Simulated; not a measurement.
## Geometry relaxation of Ti2C (part 2 of 2)

Continued. System: Ti2C (R-3m, 3 atoms in the cell). Method: DFT r2SCAN+rVV10, scalar-relativistic, plane waves, PAW, no spin polarisation; cutoff 500 eV, 18×18×18 k-mesh, Gaussian smearing of 0.1 eV. The structure derives from a Materials Project entry. It belongs to a series of runs on one base structure; here: dispersion relaxed: r2SCAN, rVV10.

Geometry of the input (Å; fractional positions):
```
1.5407  0.8895  4.8138
-1.5407  0.8895  4.8138
0.0000  -1.7790  4.8138
Ti 0.2455  0.2455  0.2455
Ti 0.7545  0.7545  0.7545
C  0.5000  0.5000  0.5000
```

### Log, continued
```
SCF iter   1: F=—  HF=-5261.062431 eV  |F-HF|=—  |Δ(HF+E_count)|=         —  Δρ=9.66e-5  dr2=9.53e-6  dr2_τ=2.98e-5  ethr=3.56e-8  ⟨swp⟩=1.1  Hψ=58957  notcnv=0
preconditioner: auto → Kerker (q_TF=auto, 2.579 Å⁻¹)  [metal: Δε(μ)=0.002 eV  Ē_g=5.800 eV  σ=0.100 eV  W_gap=0.01  n_scr=14 (ndim 8)  ℏωp=20.5 eV  f_vac=0.000  D(μ)=1.95/eV (n_scr^D=22)]
SCF iter   2: F=—  HF=-5261.062449 eV  |F-HF|=—  |Δ(HF+E_count)|=   1.85e-5  Δρ=4.75e-5  dr2=2.85e-6  dr2_τ=4.12e-8  ethr=3.40e-8  ⟨swp⟩=2.5  Hψ=17213  notcnv=0
SCF iter   3: F=—  HF=-5261.062446 eV  |F-HF|=—  |Δ(HF+E_count)|=   3.75e-6  Δρ=1.88e-5  dr2=2.72e-7  dr2_τ=2.64e-9  ethr=1.02e-8  ⟨swp⟩=2.0  Hψ=13635  notcnv=0
SCF iter   4: F=—  HF=-5261.062446 eV  |F-HF|=—  |Δ(HF+E_count)|=   5.24e-8  Δρ=8.21e-6  dr2=6.87e-8  dr2_τ=6.13e-9  ethr=9.72e-10  ⟨swp⟩=2.0  Hψ=13921  notcnv=0
SCF iter   5: F=-5261.062446 eV  HF=-5261.062446 eV  |F-HF|=1.15e-9  |Δ(HF+E_count)|=   1.02e-8  Δρ=3.09e-6  dr2=3.93e-9  dr2_τ=4.14e-10  ethr=2.82e-11  ⟨swp⟩=5.1  Hψ=57660  notcnv=0
SCF 5 converged in 5 iterations: F = -5261.062446 eV  dr2 = 3.93e-9
relax step   5: F+E_penalty+E_count = -5261.06244560 eV  Δ(F+E_penalty+E_count) = -3.320e-6 eV  max|allowed force component| = 5.328e-5 eV/Å  Δτ_max = 0.0005 Å  P = +0.002 GPa  Ω = 39.250 Å³  energy of the carried Pulay correction = +1.867e-4 eV  (5 SCF iters, dr2 threshold 7.90e-9 eV, accepted)
rVV10 density: all electrons in the spheres
Initial wavefunctions: pseudopotential atomic-orbital guess (no wavefunctions were taken with the density)
iter 1 solved again at ethr=1.84e-8 eV; its pass at ethr=3.10e-3 eV (dr2=5.16e-6 eV) is discarded
SCF iter   1: F=—  HF=-5261.062260 eV  |F-HF|=—  |Δ(HF+E_count)|=         —  Δρ=2.36e-5  dr2=2.26e-8  dr2_τ=2.16e-7  ethr=1.84e-8  ⟨swp⟩=2.7  Hψ=69972  notcnv=0
SCF iter   2: F=—  HF=-5261.062260 eV  |F-HF|=—  |Δ(HF+E_count)|=   2.85e-7  Δρ=1.26e-5  dr2=7.92e-9  dr2_τ=1.70e-8  ethr=8.05e-11  ⟨swp⟩=2.4  Hψ=17730  notcnv=0
SCF iter   3: F=—  HF=-5261.062260 eV  |F-HF|=—  |Δ(HF+E_count)|=   6.86e-8  Δρ=2.46e-6  dr2=7.84e-10  dr2_τ=5.38e-10  ethr=2.83e-11  ⟨swp⟩=2.0  Hψ=17416  notcnv=0
SCF iter   4: F=—  HF=-5261.062260 eV  |F-HF|=—  |Δ(HF+E_count)|=   1.75e-9  Δρ=4.15e-7  dr2=5.73e-11  dr2_τ=9.72e-12  ethr=2.80e-12  ⟨swp⟩=3.0  Hψ=18858  notcnv=0
SCF iter   5: F=-5261.062260 eV  HF=-5261.062260 eV  |F-HF|=5.46e-12  |Δ(HF+E_count)|=  5.37e-11  Δρ=1.35e-7  dr2=7.58e-12  dr2_τ=4.57e-13  ethr=1.00e-12  ⟨swp⟩=5.0  Hψ=40622  notcnv=0
SCF 6 converged in 5 iterations: F = -5261.062260 eV  dr2 = 7.58e-12
relax step   6: F+E_penalty+E_count = -5261.06225996 eV  Δ(F+E_penalty+E_count) = +1.856e-4 eV  max|allowed force component| = 4.225e-5 eV/Å  Δτ_max = 0.0000 Å  P = -0.000 GPa  Ω = 39.250 Å³  stress off target by 5.54e-4 GPa  SCF on the basis re-selected at this cell (its energy is not comparable with the rows above)  (5 SCF iters)
```

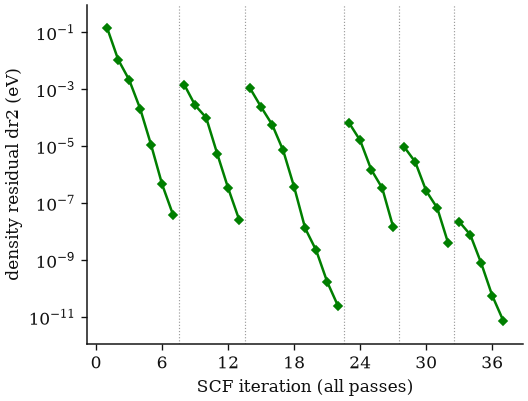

Figure 1. Convergence of the self-consistent field: density residual dr2 against the SCF iteration. The dotted lines part the SCF passes of the relaxation: geometry steps, rejected trials and re-solves on a re-selected basis. The 6 passes take 5 to 9 iterations each, 37 in all.

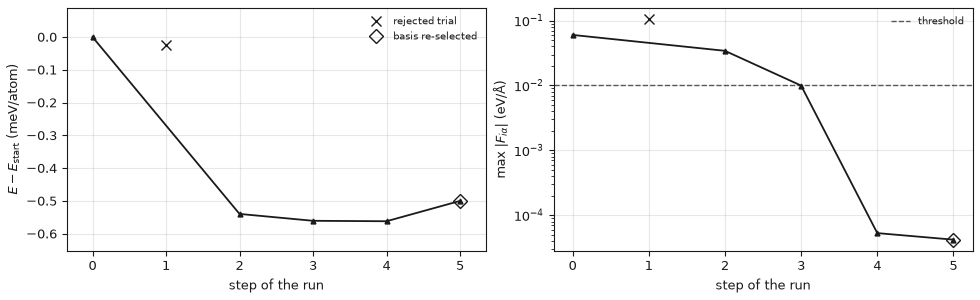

Figure 2. Progress of the relaxation, step by step (the first geometry is step 0 here and step 1 in the log). No atom moves by more than 0.005 Å relative to the cell. Cell: a = b 3.081 → 3.072 Å (−0.3 %), c 14.441 → 14.405 Å (−0.3 %). Volume −0.8 %. Distances before and after: Ti1–Ti2 2.889 → 2.884 Å, Ti1–C3 2.112 → 2.107 Å. The space group stays R-3m (No. 166). The energy falls by 0.6 meV per atom in 4 geometry steps. Largest force component: 0.06 eV/Å at the start, under 0.0001 eV/Å at the end. The pressure goes from −1.50 to 0.00 GPa. The line search rejected the trial step at point 1 (counted from 0) and went back. A last SCF at the same geometry on a re-selected plane-wave basis shifts the energy by +0.1 meV per atom. (Atoms are counted from 1 in the order of the input.)

```
basis re-selected at this cell: Δ(F+E_penalty+E_count) = +1.856e-4 eV, ΔP = -0.002 GPa vs the last step (what re-selecting the basis moved, of the pressure what is left beyond the Pulay correction that the steps carried, after the strain that the cell walked since its last selection, with what the two solves' SCF thresholds leave and, on support functions, any second-order correction that the steps lacked; it is no measure of the basis error at this ecutwfc). This SCF's stress stands 5.54e-4 GPa from its target on what of the cell is left free (relax.cell.stress_tol is 5.00e-2 GPa) and its largest allowed force component is 4.23e-5 eV/Å (relax.f_tol is 1.00e-2 eV/Å): within both
SCF converged after 5 iterations
Free energy (F): -5261.062260 eV
Harris-Foulkes:  -5261.062260 eV  (|F-HF|=5.46e-12)
Internal energy: -5261.052509 eV  (E = F + TS)
E sigma→0 (E₀):  -5261.057385 eV
Entropy (-TS):   -0.009751 eV (-3.250 meV/atom)
Fermi energy:    13.517978 eV
--- Per-component energies (eV) ---
  E_band       = -318.989882
  E_kinetic    = 635.903631
  E_local      = -1750.709583  (includes V_loc(G=0)·N_el)
  E_nonlocal   = 38.118715
  E_hartree    = 716.901694
  E_xc         = -233.662592
  E_vxc        = -333.279153  (∫ρ·V_xc dr)
  E_paw        = -2212.804220  (= ΣΔE_a)
  E_vpaw       = -364.549144  (= ΣTr[D̂ρ^β])
  E_aug_tail   = 0.000095  (compensation charges beyond the density's cutoff)
  E_vtau       = 21.722194  (kinetic-family band-sum trace: ∫τ·v_τ [+ j·A + Jᵃ·Aᵃ] dr)
  E_ewald      = -2454.268561
  E_core_change = -0.531688  (= ΣΔE_core)
  E_smearing   = -0.009751  (= −TS)
  E_closure    = -0.000000  (closes the sum)
  Σ components = -5261.062260   (vs F -5261.062260, Δ=0.00e0)
--- Forces (eV/Å), atoms counted from 1 ---
  atom   1  Ti    -0.00000000    -0.00000000    -0.00004225
  atom   2  Ti     0.00000000     0.00000000     0.00004225
  atom   3  C      0.00000000     0.00000000     0.00000000
  max |Σ_I F_I| component: 7.40e-17 eV/Å
--- Stress (GPa, compression-positive) ---
       -0.000497       0.000000      -0.000000
        0.000000      -0.000497       0.000000
       -0.000000      -0.000000       0.000554
  P = ⅓ Tr σ = -0.0001 GPa (-0.001 kbar)
--- Band table (eV; the first three rows and the last of 580) ---
  k-point 0: bands = ["-45.6587", "-45.5515", "-21.1947", "-20.6549", "-20.6549", "-20.5960", "-20.5771", "-20.5771", "1.1988", "8.3188", "10.7239", "10.7239", "11.0811", "14.0764", "14.0764", "14.6438", "15.5390", "15.5390"]
  k-point 1: bands = ["-45.6565", "-45.5509", "-21.1890", "-20.6662", "-20.6574", "-20.5980", "-20.5883", "-20.5795", "1.2440", "8.3772", "10.4402", "10.7349", "11.3240", "14.0190", "14.1104", "14.6647", "15.4085", "15.5468"]
  k-point 2: bands = ["-45.6501", "-45.5492", "-21.1722", "-20.6983", "-20.6649", "-20.6203", "-20.6045", "-20.5865", "1.3741", "8.5467", "10.0395", "10.7636", "11.5936", "13.8528", "14.2097", "14.7284", "15.0969", "15.5817"]
  k-point 579: bands = ["-45.6285", "-45.5821", "-21.0072", "-20.7942", "-20.6300", "-20.6300", "-20.6024", "-20.6024", "1.4686", "7.3915", "10.8808", "10.8808", "12.4718", "13.6873", "14.4575", "14.4575", "15.3577", "15.3577"]
--- Relaxed structure (5 steps of the walk, 4 accepted, 1 SCFs on fresh bases) ---
  F+E_penalty+E_count = -5261.06225996 eV   max|allowed force component| = 4.225e-5 eV/Å   (the final SCF, on the basis selected at the relaxed cell)
  cell:  # Å, volume = 39.2496 Å³
    - [1.5361352309345702, 0.8868880890917423, 4.801599718695232]
    - [-1.5361352309345702, 0.8868880890917423, 4.801599718695232]
    - [4.4402683392975895e-34, -1.7737761781834847, 4.801599718695232]
  atoms:
    - { symbol: Ti, position: [0.24559638177892348, 0.24559638177892348, 0.24559638177892348] }
    - { symbol: Ti, position: [0.7544036182210766, 0.7544036182210766, 0.7544036182210766] }
    - { symbol: C, position: [0.5, 0.5, 0.5] }
```

### Trajectory as extended XYZ (Å, eV, eV/Å), 6 frames, from step=1 to step=6
```
3
Lattice="1.5407 0.8895 4.8138 -1.5407 0.8895 4.8138 0.0000 -1.7790 4.8138" Properties=species:S:1:pos:R:3:forces:R:3 step=1 energy=-5261.06076 pressure_GPa=-1.50
Ti    0.0000    0.0000    3.5453    0.0000   0.0000  -0.0601
Ti    0.0000    0.0000   10.8960    0.0000   0.0000   0.0601
C     0.0000    0.0000    7.2207    0.0000   0.0000   0.0000
3
Lattice="1.5344 0.8859 4.7751 -1.5344 0.8859 4.7751 0.0000 -1.7718 4.7751" Properties=species:S:1:pos:R:3:forces:R:3 step=2 energy=-5261.06083 pressure_GPa=0.62 accepted=F
Ti    0.0000    0.0000    3.5282    0.0000   0.0000  -0.1074
Ti    0.0000    0.0000   10.7971    0.0000   0.0000   0.1074
C     0.0000    0.0000    7.1627    0.0000   0.0000   0.0000
3
Lattice="1.5363 0.8870 4.8022 -1.5363 0.8870 4.8022 0.0000 -1.7740 4.8022" Properties=species:S:1:pos:R:3:forces:R:3 step=3 energy=-5261.06238 pressure_GPa=-0.20
Ti    0.0000    0.0000    3.5396    0.0000   0.0000  -0.0342
Ti    0.0000    0.0000   10.8670    0.0000   0.0000   0.0342
C     0.0000    0.0000    7.2033    0.0000   0.0000   0.0000
3
Lattice="1.5361 0.8869 4.8016 -1.5361 0.8869 4.8016 0.0000 -1.7737 4.8016" Properties=species:S:1:pos:R:3:forces:R:3 step=4 energy=-5261.06244 pressure_GPa=-0.03
Ti    0.0000    0.0000    3.5383    0.0000   0.0000  -0.0100
Ti    0.0000    0.0000   10.8667    0.0000   0.0000   0.0100
C     0.0000    0.0000    7.2025    0.0000   0.0000   0.0000
3
Lattice="1.5361 0.8869 4.8016 -1.5361 0.8869 4.8016 0.0000 -1.7738 4.8016" Properties=species:S:1:pos:R:3:forces:R:3 step=5 energy=-5261.06245 pressure_GPa=0.00
Ti    0.0000    0.0000    3.5378    0.0000   0.0000  -0.0001
Ti    0.0000    0.0000   10.8670    0.0000   0.0000   0.0001
C     0.0000    0.0000    7.2024    0.0000   0.0000   0.0000
3
Lattice="1.5361 0.8869 4.8016 -1.5361 0.8869 4.8016 0.0000 -1.7738 4.8016" Properties=species:S:1:pos:R:3:forces:R:3 step=6 energy=-5261.06226 pressure_GPa=-0.00
Ti    0.0000    0.0000    3.5378    0.0000   0.0000   0.0000
Ti    0.0000    0.0000   10.8670    0.0000   0.0000   0.0000
C     0.0000    0.0000    7.2024    0.0000   0.0000   0.0000
```

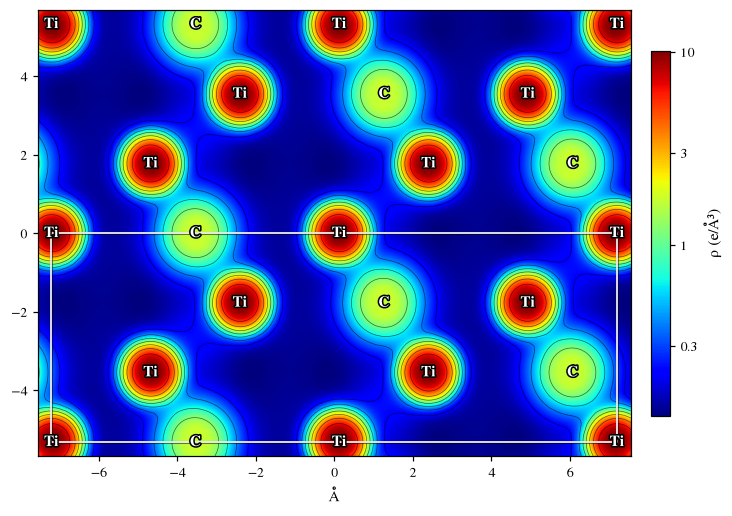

Figure 3. Valence electron density on the (110) plane of the conventional cell. The section cuts through Ti and C sites. Ti–C (2.11 Å): the density is about 0.56 e/Å³ at the midpoint. Ti–Ti (2.88 Å): the density is about 0.23 e/Å³ at the midpoint. Away from the nuclei the density in this plane falls to 0.13 e/Å³ at its lowest. The fields are those of the smooth PAW valence density.

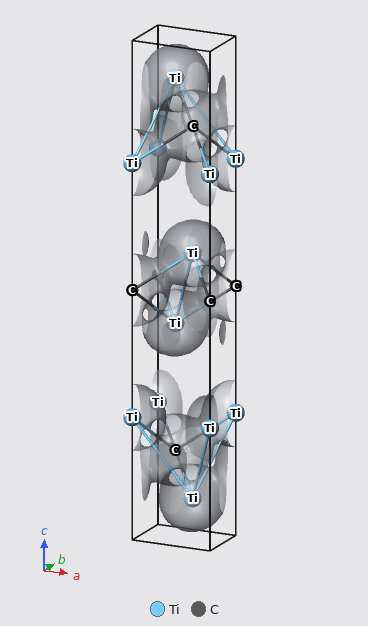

Figure 4. Isosurface of the valence electron density at 0.4 e/Å³ (grey), seen slightly off an axis. Sticks mark near contacts. The outline is the cell set on symmetry axes. At this value the density is joined into sheets; it holds about 80 % of the electrons treated as valence (semicore included). It is pinched off along the Ti–Ti (2.88 Å) contacts. On the grid the lowest density along these lines, outside the cores, is 0.56 e/Å³ (Ti–C, 2.11 Å) and 0.23 e/Å³ (Ti–Ti, 2.88 Å).

Run time: the r2SCAN+rVV10 cell relaxation behind this (3 atoms in its input) took 9.7 min on one thread of Intel Xeon at 2.5 GHz (Skylake/Cascade Lake), with a peak memory of 0.92 GiB. Launch command: `dft run input.yaml --threads 1 --pin off --max-ram 2560MiB --backend cpu --events-out ev --progress --plain --runs-dir out`. The host was shared with other jobs. The program was a development build.
